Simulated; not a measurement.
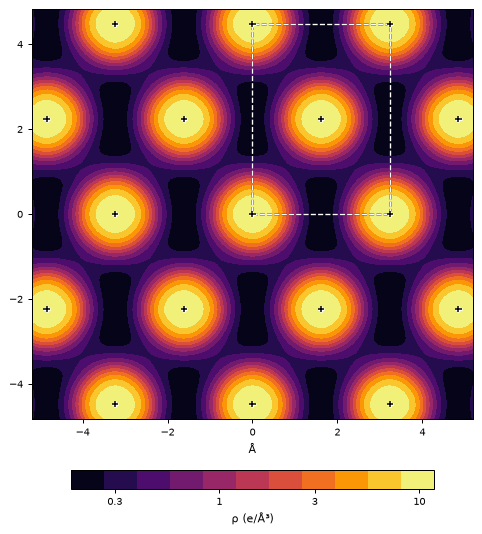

The valence charge density (pseudo) on a plane through atoms (crosses mark nuclei in the plane).

The calculation used an electronic-structure code, DFT r2SCAN, scalar-relativistic, plane waves, PAW.

Candidates:
A. TiPd, a = 3.18 Å, b = 3.18 Å, c = 3.18 Å, α = 90.00°, β = 90.00°, γ = 90.00°. Space group Pm-3m; computed pressure about −4 GPa in this cell; computed without spin polarisation.
B. Pt, a = 3.17 Å, b = 3.17 Å, c = 3.23 Å, α = 90.00°, β = 90.00°, γ = 90.00°. Space group I4/mmm; a structure from a database of computed crystals, not necessarily the ambient phase; changed on purpose from its base cell (strain +0.0200 x Voigt [0, 0, 1, 0, 0, 0], atoms carried along); computed pressure about −11 GPa in this cell.
C. HfN, a = 3.14 Å, b = 3.14 Å, c = 5.43 Å, α = 90.00°, β = 90.00°, γ = 120.00°. Space group P6₃/mmc; a structure from a database of computed crystals, not necessarily the ambient phase.

Which candidate gave the map?

Answer. Candidate B: Pt on the (11̄0) plane of the conventional cell, which holds Pt. Pt–Pt (2.76 Å): ρ is about 0.37 e/Å³ halfway.

Wall time of the runs: r2SCAN single point (2 runs), 20 to 49 s each on one thread of Intel Xeon at 2.5 GHz (Skylake/Cascade Lake); r2SCAN cell relaxation (4 atoms), 97 s on one thread of Intel Xeon Platinum 8488C (Sapphire Rapids). This isn't a like-for-like benchmark. The hosts were shared with other jobs. The program was a development build.
